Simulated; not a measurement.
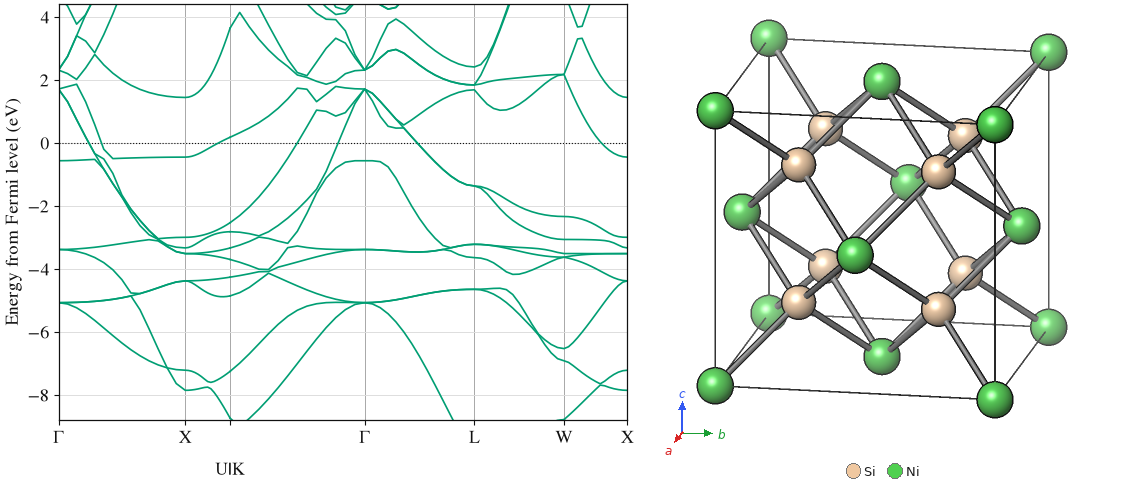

Band structure, beside the structure. Energies are counted from the Fermi level.

Calculation on Si₂Ni, space group Fm-3m, 3 atoms in the cell.

Method: DFT LDA, scalar-relativistic, plane waves, PAW, no spin polarisation, 14×14×14 k mesh, 420 eV cutoff, Gaussian smearing of 0.1 eV.

Does this material conduct, going by its bands?

A metal: 3 bands cross the Fermi level along this path.

Which levels at X lie nearest to the Fermi level?

At X the nearest levels lie 0.46 eV below and 1.43 eV above the Fermi level.

The run has no spin polarisation, so a magnetic state may lie lower. The cell is at −8 GPa in this functional.

A run of the LDA single point behind this took 25 s of wall time on one thread of Intel Xeon 6975P-C (Granite Rapids). Shared host; development build.
